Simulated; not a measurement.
## Geometry relaxation of In17P15 (charge −1) (part 3 of 3)

The same run, continued: In17P15 (defect cell, 32 atoms in the cell, total charge −1); DFT PBE, scalar-relativistic, plane waves, PAW, spin-polarised; cutoff 420 eV, 2×2×2 k-mesh, Gaussian smearing of 0.02 eV, collinear spins. The structure derives from a Materials Project entry. It belongs to a series of runs on one base structure; here: In on a P site (d), charge -1, atoms relaxed at the host's cell.

## Output, continued
```
--- Relaxed structure (3 steps of the walk, 2 accepted, 0 SCFs on fresh bases) ---
  F+E_penalty+E_count = -106496.53506397 eV   max|allowed force component| = 1.916e-2 eV/Å
  atoms:
    - { symbol: In, position: [0.0, 0.23777956091901736, 0.75] }
    - { symbol: In, position: [0.7490855846080893, 0.24908558460808922, 0.9967772057617221] }
    - { symbol: In, position: [0.502308378846367, 0.2532227942382779, 0.2523083788463671] }
    - { symbol: In, position: [0.2509144153919108, -0.002308378846367004, 0.7500000000000001] }
    - { symbol: In, position: [0.24677720576172213, 0.24908558460808922, 0.4990855846080892] }
    - { symbol: In, position: [1.0, 0.997691621153633, 1.000914415391911] }
    - { symbol: In, position: [0.7532227942382779, 0.0023083788463670873, 0.2523083788463671] }
    - { symbol: In, position: [0.4976916211536329, 0.7509144153919107, 0.7500000000000001] }
    - { symbol: In, position: [0.502308378846367, 0.0023083788463671238, 0.5032227942382779] }
    - { symbol: In, position: [0.26222043908098264, 0.7622204390809827, 1.0122204390809828] }
    - { symbol: In, position: [0.0, 0.7509144153919107, 0.24769162115363297] }
    - { symbol: In, position: [0.7377795609190173, 0.5, 0.7500000000000001] }
    - { symbol: In, position: [0.7490855846080893, 0.7467772057617221, 0.4990855846080892] }
    - { symbol: In, position: [0.4976916211536329, 0.5, 1.0009144153919107] }
    - { symbol: In, position: [0.25091441539191073, 0.49999999999999994, 0.2476916211536329] }
    - { symbol: In, position: [-8.673617379884035e-19, 0.5, 0.48777956091901736] }
    - { symbol: In, position: [0.0, 0.5, 0.75] }
    - { symbol: P, position: [0.7461039220142264, 0.49999999999999994, 0.00275036635518823] }
    - { symbol: P, position: [0.5, 0.5, 0.25] }
    - { symbol: P, position: [0.2527503663551882, 0.2461039220142264, 0.75] }
    - { symbol: P, position: [0.2527503663551882, 0.5, 0.4961039220142264] }
    - { symbol: P, position: [0.0, 0.24610392201422637, 0.00275036635518823] }
    - { symbol: P, position: [0.7472496336448118, 0.2472496336448118, 0.24335355565903813] }
    - { symbol: P, position: [0.5, 0.0, 0.75] }
    - { symbol: P, position: [0.49335355565903816, 0.24724963364481178, 0.4972496336448118] }
    - { symbol: P, position: [0.2538960779857736, 0.006646444340961871, 0.003896077985773655] }
    - { symbol: P, position: [0.0, 0.0, 0.25] }
    - { symbol: P, position: [0.7461039220142264, 0.7527503663551882, 0.75] }
    - { symbol: P, position: [0.7472496336448118, -0.006646444340961816, 0.4972496336448117] }
    - { symbol: P, position: [0.5066464443409617, 0.7538960779857736, 0.003896077985773655] }
    - { symbol: P, position: [0.2538960779857736, 0.7538960779857736, 0.25664644434096184] }
    - { symbol: P, position: [0.0, 0.7527503663551882, 0.4961039220142265] }
--- Löwdin populations: 32 sites ---
  site symbol       q [e]    m [muB]
     0     In     12.8254     0.0309
     1     In     12.7221     0.0008
     2     In     12.7221     0.0008
     3     In     12.7221     0.0008
     4     In     12.7221     0.0008
     5     In     12.7221     0.0008
     6     In     12.7221     0.0008
     7     In     12.7221     0.0008
     8     In     12.7221     0.0008
     9     In     12.8254     0.0309
    10     In     12.7221     0.0008
    11     In     12.8254     0.0309
    12     In     12.7221     0.0008
    13     In     12.7221     0.0008
    14     In     12.7221     0.0008
    15     In     12.8254     0.0309
    16     In     13.2776     0.1367
    17      P      5.2674     0.0150
    18      P      5.2818     0.0153
    19      P      5.2674     0.0150
    20      P      5.2674     0.0150
    21      P      5.2674     0.0150
    22      P      5.2674     0.0150
    23      P      5.2818     0.0153
    24      P      5.2674     0.0150
    25      P      5.2674     0.0150
    26      P      5.2818     0.0153
    27      P      5.2674     0.0150
    28      P      5.2674     0.0150
    29      P      5.2674     0.0150
    30      P      5.2674     0.0150
    31      P      5.2674     0.0150
  spilling = 0.002364 (of n_electrons = 297.000000)
```

## File populations.tsv
```
# site	symbol	l	j	q_up	q_dn
# orbitals = lowdin
# n_electrons = 297.000000
# spilling = 0.002364
0	In	0_5S	-	0.542897	0.538809
0	In	1_5P	-	0.895507	0.869161
0	In	2_4D	-	4.989734	4.989274
1	In	0_5S	-	0.530735	0.530886
1	In	1_5P	-	0.840081	0.839283
1	In	2_4D	-	4.990615	4.990477
2	In	0_5S	-	0.530735	0.530886
2	In	1_5P	-	0.840081	0.839283
2	In	2_4D	-	4.990615	4.990477
3	In	0_5S	-	0.530735	0.530886
3	In	1_5P	-	0.840081	0.839283
3	In	2_4D	-	4.990615	4.990477
4	In	0_5S	-	0.530735	0.530886
4	In	1_5P	-	0.840081	0.839283
4	In	2_4D	-	4.990615	4.990477
5	In	0_5S	-	0.530735	0.530886
5	In	1_5P	-	0.840081	0.839283
5	In	2_4D	-	4.990615	4.990477
6	In	0_5S	-	0.530735	0.530886
6	In	1_5P	-	0.840081	0.839283
6	In	2_4D	-	4.990615	4.990477
7	In	0_5S	-	0.530735	0.530886
7	In	1_5P	-	0.840081	0.839283
7	In	2_4D	-	4.990615	4.990477
8	In	0_5S	-	0.530735	0.530886
8	In	1_5P	-	0.840081	0.839283
8	In	2_4D	-	4.990615	4.990477
9	In	0_5S	-	0.542897	0.538809
9	In	1_5P	-	0.895507	0.869161
9	In	2_4D	-	4.989734	4.989274
10	In	0_5S	-	0.530735	0.530886
10	In	1_5P	-	0.840081	0.839283
10	In	2_4D	-	4.990615	4.990477
11	In	0_5S	-	0.542897	0.538809
11	In	1_5P	-	0.895507	0.869161
11	In	2_4D	-	4.989734	4.989274
12	In	0_5S	-	0.530735	0.530886
12	In	1_5P	-	0.840081	0.839283
12	In	2_4D	-	4.990615	4.990477
13	In	0_5S	-	0.530735	0.530886
13	In	1_5P	-	0.840081	0.839283
13	In	2_4D	-	4.990615	4.990477
14	In	0_5S	-	0.530735	0.530886
14	In	1_5P	-	0.840081	0.839283
14	In	2_4D	-	4.990615	4.990477
15	In	0_5S	-	0.542897	0.538809
15	In	1_5P	-	0.895507	0.869161
15	In	2_4D	-	4.989734	4.989274
16	In	0_5S	-	0.530100	0.529385
16	In	1_5P	-	1.191999	1.056214
16	In	2_4D	-	4.985054	4.984822
17	P	0_3S	-	0.720344	0.719654
17	P	1_3P	-	1.920842	1.906531
18	P	0_3S	-	0.717457	0.716893
18	P	1_3P	-	1.931079	1.916371
19	P	0_3S	-	0.720344	0.719654
19	P	1_3P	-	1.920842	1.906531
20	P	0_3S	-	0.720344	0.719654
20	P	1_3P	-	1.920842	1.906531
21	P	0_3S	-	0.720344	0.719654
21	P	1_3P	-	1.920842	1.906531
22	P	0_3S	-	0.720344	0.719654
22	P	1_3P	-	1.920842	1.906531
23	P	0_3S	-	0.717457	0.716893
23	P	1_3P	-	1.931079	1.916371
24	P	0_3S	-	0.720344	0.719654
24	P	1_3P	-	1.920842	1.906531
25	P	0_3S	-	0.720344	0.719654
25	P	1_3P	-	1.920842	1.906531
26	P	0_3S	-	0.717457	0.716893
26	P	1_3P	-	1.931079	1.916371
27	P	0_3S	-	0.720344	0.719654
27	P	1_3P	-	1.920842	1.906531
28	P	0_3S	-	0.720344	0.719654
28	P	1_3P	-	1.920842	1.906531
29	P	0_3S	-	0.720344	0.719654
29	P	1_3P	-	1.920842	1.906531
30	P	0_3S	-	0.720344	0.719654
30	P	1_3P	-	1.920842	1.906531
31	P	0_3S	-	0.720344	0.719654
31	P	1_3P	-	1.920842	1.906531
```

## Trajectory as extended XYZ (Å, eV, eV/Å), 3 frames, from step=1 to step=3
```
32
Lattice="-5.9598 5.9598 -5.9598 5.9598 -5.9598 -5.9598 -5.9598 -5.9598 5.9598" Properties=species:S:1:pos:R:3:forces:R:3 step=1 energy=-106496.47508
In   -3.0870   -5.8527    3.0870    0.2824  -0.2824  -0.2824
In   -8.9193   -2.9595   -0.0044   -0.0179  -0.0179   0.0428
In   -2.9843   -0.0204   -3.0003    0.0428   0.0179   0.0179
In   -5.9802   -2.9595    2.9843    0.0179  -0.0179  -0.0428
In   -2.9595   -2.9843    0.0204   -0.0179   0.0428  -0.0179
In   -5.9802   -5.9554   -5.9394    0.0179  -0.0428  -0.0179
In   -5.9802    2.9755   -3.0003    0.0179   0.0428   0.0179
In   -2.9595   -5.9802   -2.9755   -0.0179   0.0179  -0.0428
In   -5.9802   -0.0204   -0.0044    0.0179   0.0179   0.0428
In   -3.0870   -9.0468   -0.1071    0.2824   0.2824   0.2824
In    3.0003   -5.9554   -3.0003   -0.0179  -0.0428   0.0179
In   -5.8527   -3.0870   -2.8728   -0.2824   0.2824  -0.2824
In   -2.9843   -2.9595   -5.9394    0.0428  -0.0179  -0.0179
In   -5.9554   -5.9802    0.0204   -0.0428   0.0179  -0.0179
In    0.0044   -2.9595   -3.0003   -0.0428  -0.0179   0.0179
In    0.1071   -5.8527   -0.1071   -0.2824  -0.2824   0.2824
In   -1.4899   -7.4497    1.4899    0.0000   0.0000   0.0000
P    -1.4922    1.4528   -7.4126    0.0448  -0.0906   0.0906
P    -1.4899   -1.4899   -4.4698    0.0000   0.0000   0.0000
P    -4.5070   -4.4327    1.4877   -0.0906   0.0906   0.0448
P    -1.4922   -4.4327   -1.5271    0.0448   0.0906  -0.0906
P     1.4528   -1.4922   -1.4528   -0.0906   0.0448   0.0906
P    -4.4327    1.5271   -4.4676    0.0906   0.0906  -0.0448
P    -7.4497   -1.4899    1.4899    0.0000   0.0000   0.0000
P    -4.4327   -1.4877   -1.4528    0.0906  -0.0448   0.0906
P    -1.4877    1.4528   -1.5271   -0.0448  -0.0906  -0.0906
P    -1.4899   -1.4899    1.4899    0.0000   0.0000   0.0000
P    -4.4327   -4.5070   -4.4721    0.0906  -0.0906   0.0448
P    -7.4475    1.5271   -1.4528   -0.0448   0.0906   0.0906
P     1.4528   -1.4877   -7.4869   -0.0906  -0.0448  -0.0906
P     1.4528   -4.5070   -4.4676   -0.0906  -0.0906  -0.0448
P     1.5271   -7.4520   -1.5271    0.0906   0.0448  -0.0906
32
Lattice="-5.9598 5.9598 -5.9598 5.9598 -5.9598 -5.9598 -5.9598 -5.9598 5.9598" Properties=species:S:1:pos:R:3:forces:R:3 step=2 energy=-106496.43497 accepted=F
In   -3.0135   -5.9262    3.0135   -0.4127   0.4127   0.4127
In   -8.9185   -2.9587   -0.0078   -0.0454  -0.0454  -0.0658
In   -2.9877   -0.0212   -3.0011   -0.0658   0.0454   0.0454
In   -5.9809   -2.9587    2.9877    0.0454  -0.0454   0.0658
In   -2.9587   -2.9877    0.0212   -0.0454  -0.0658  -0.0454
In   -5.9809   -5.9520   -5.9386    0.0454   0.0658  -0.0454
In   -5.9809    2.9721   -3.0011    0.0454  -0.0658   0.0454
In   -2.9587   -5.9809   -2.9721   -0.0454   0.0454   0.0658
In   -5.9809   -0.0212   -0.0078    0.0454   0.0454  -0.0658
In   -3.0135   -8.9733   -0.0336   -0.4127  -0.4127  -0.4127
In    3.0011   -5.9520   -3.0011   -0.0454   0.0658   0.0454
In   -5.9262   -3.0135   -2.9463    0.4127  -0.4127   0.4127
In   -2.9877   -2.9587   -5.9386   -0.0658  -0.0454  -0.0454
In   -5.9520   -5.9809    0.0212    0.0658   0.0454  -0.0454
In    0.0078   -2.9587   -3.0011    0.0658  -0.0454   0.0454
In    0.0336   -5.9262   -0.0336    0.4127   0.4127  -0.4127
In   -1.4899   -7.4497    1.4899    0.0000   0.0000   0.0000
P    -1.4754    1.4545   -7.4143   -0.0308   0.0333  -0.0333
P    -1.4899   -1.4899   -4.4698    0.0000   0.0000   0.0000
P    -4.5052   -4.4344    1.5045    0.0333  -0.0333  -0.0308
P    -1.4754   -4.4344   -1.5253   -0.0308  -0.0333   0.0333
P     1.4545   -1.4754   -1.4545    0.0333  -0.0308  -0.0333
P    -4.4344    1.5253   -4.4844   -0.0333  -0.0333   0.0308
P    -7.4497   -1.4899    1.4899    0.0000   0.0000   0.0000
P    -4.4344   -1.5045   -1.4545   -0.0333   0.0308  -0.0333
P    -1.5045    1.4545   -1.5253    0.0308   0.0333   0.0333
P    -1.4899   -1.4899    1.4899    0.0000   0.0000   0.0000
P    -4.4344   -4.5052   -4.4553   -0.0333   0.0333  -0.0308
P    -7.4643    1.5253   -1.4545    0.0308  -0.0333  -0.0333
P     1.4545   -1.5045   -7.4851    0.0333   0.0308   0.0333
P     1.4545   -4.5052   -4.4844    0.0333   0.0333   0.0308
P     1.5253   -7.4352   -1.5253   -0.0333  -0.0308   0.0333
32
Lattice="-5.9598 5.9598 -5.9598 5.9598 -5.9598 -5.9598 -5.9598 -5.9598 5.9598" Properties=species:S:1:pos:R:3:forces:R:3 step=3 energy=-106496.53506
In   -3.0527   -5.8870    3.0527   -0.0192   0.0192   0.0192
In   -8.9205   -2.9607   -0.0083    0.0022   0.0022   0.0002
In   -2.9882   -0.0192   -2.9991    0.0002  -0.0022  -0.0022
In   -5.9790   -2.9607    2.9882   -0.0022   0.0022  -0.0002
In   -2.9607   -2.9882    0.0192    0.0022   0.0002   0.0022
In   -5.9790   -5.9515   -5.9406   -0.0022  -0.0002   0.0022
In   -5.9790    2.9716   -2.9991   -0.0022   0.0002  -0.0022
In   -2.9607   -5.9790   -2.9716    0.0022  -0.0022  -0.0002
In   -5.9790   -0.0192   -0.0083   -0.0022  -0.0022   0.0002
In   -3.0527   -9.0125   -0.0728   -0.0192  -0.0192  -0.0192
In    2.9991   -5.9515   -2.9991    0.0022  -0.0002  -0.0022
In   -5.8870   -3.0527   -2.9071    0.0192  -0.0192   0.0192
In   -2.9882   -2.9607   -5.9406    0.0002   0.0022   0.0022
In   -5.9515   -5.9790    0.0192   -0.0002  -0.0022   0.0022
In    0.0083   -2.9607   -2.9991   -0.0002   0.0022  -0.0022
In    0.0728   -5.8870   -0.0728    0.0192   0.0192  -0.0192
In   -1.4899   -7.4497    1.4899    0.0000   0.0000   0.0000
P    -1.4831    1.4503   -7.4101   -0.0039  -0.0003   0.0003
P    -1.4899   -1.4899   -4.4698    0.0000   0.0000   0.0000
P    -4.5095   -4.4302    1.4968   -0.0003   0.0003  -0.0039
P    -1.4831   -4.4302   -1.5296   -0.0039   0.0003  -0.0003
P     1.4503   -1.4831   -1.4503   -0.0003  -0.0039   0.0003
P    -4.4302    1.5296   -4.4767    0.0003   0.0003   0.0039
P    -7.4497   -1.4899    1.4899    0.0000   0.0000   0.0000
P    -4.4302   -1.4968   -1.4503    0.0003   0.0039   0.0003
P    -1.4968    1.4503   -1.5296    0.0039  -0.0003  -0.0003
P    -1.4899   -1.4899    1.4899    0.0000   0.0000   0.0000
P    -4.4302   -4.5095   -4.4630    0.0003  -0.0003  -0.0039
P    -7.4566    1.5296   -1.4503    0.0039   0.0003   0.0003
P     1.4503   -1.4968   -7.4893   -0.0003   0.0039  -0.0003
P     1.4503   -4.5095   -4.4767   -0.0003  -0.0003   0.0039
P     1.5296   -7.4429   -1.5296    0.0003  -0.0039  -0.0003
```

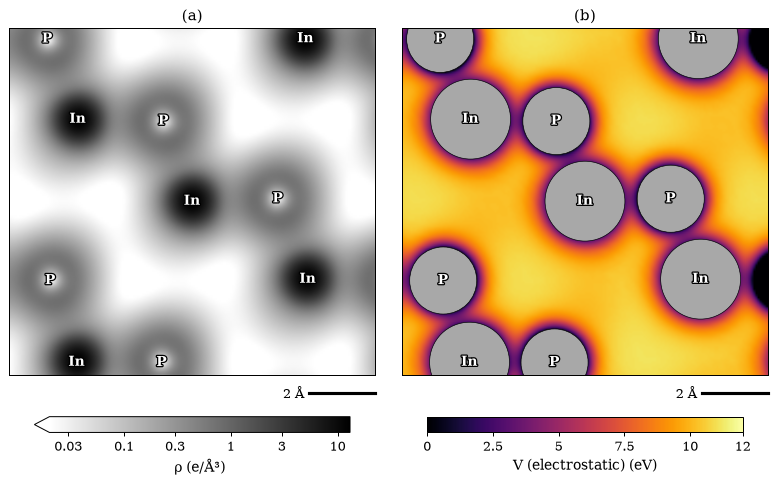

Figure 1. (a) valence electron density; (b) electrostatic potential energy of an electron on the (010) plane of the calculation cell. Grey discs, where drawn, cover atomic cores. The section cuts through In and P sites. In–P (2.58 Å): the density is about 0.42 e/Å³ at the midpoint. Away from the nuclei the density in this plane falls to 0.01 e/Å³ at its lowest. Outside the cores the potential energy rises away from the atoms and is highest about 2.5 Å from the nearest atoms; outside the discs it spans about 10 eV, and its zero is arbitrary. The plotted fields are those of the smooth pseudo-waves, so they aren't physical inside the PAW spheres.

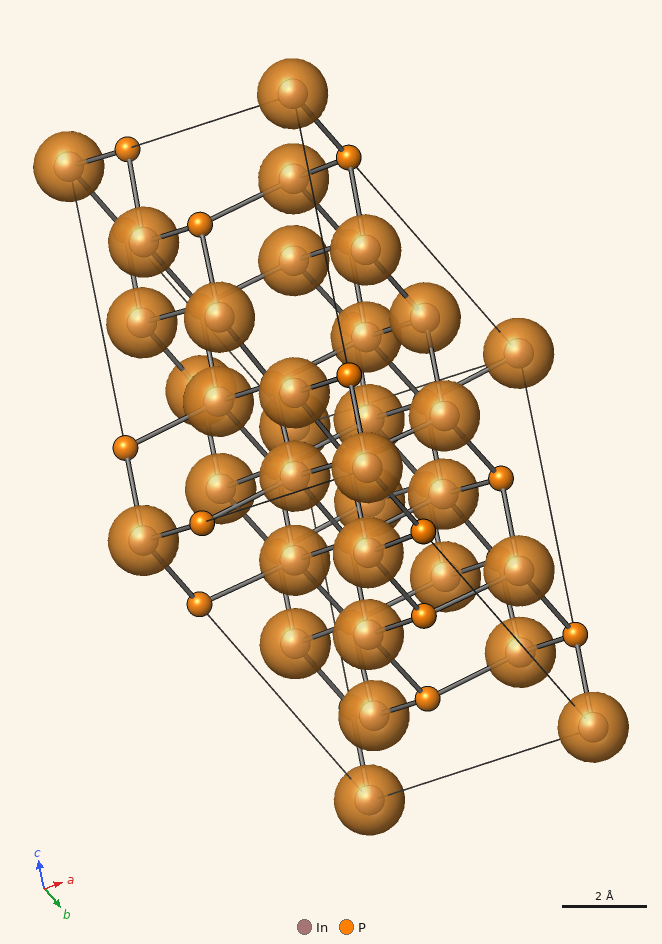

Figure 2. Isosurface of the valence pseudo-density at 1 e/Å³ (orange), seen at an oblique angle. Sticks mark near contacts. The outline is the calculation cell. At this value the density breaks into separate islands; it holds about 50 % of the electrons treated as valence (semicore included). It is pinched off along the In–P (2.56 Å) and In–In (2.71 Å) contacts. On the grid the lowest density along these lines, outside the cores, is 0.44 e/Å³ (In–P, 2.56 Å) and 0.36 e/Å³ (In–In, 2.71 Å).

## Key numbers

```tsv
quantity	value
outcome	converged
electrons treated	297
free energy	−106496.5351 eV
Fermi energy	7.031 eV
gap on the k-point mesh	none (metallic)
net moment of the cell	0.50 μB
integrated absolute moment	0.52 μB
final volume	846.74 Å³
largest force (length of the vector) at the end	0.033 eV/Å
wall time	2.1 min (CPU time 8 min)
peak memory	3 GiB
```

Hardware: 4 threads of Arm Neoverse V2. The machine was shared with other jobs. The program was a development build.
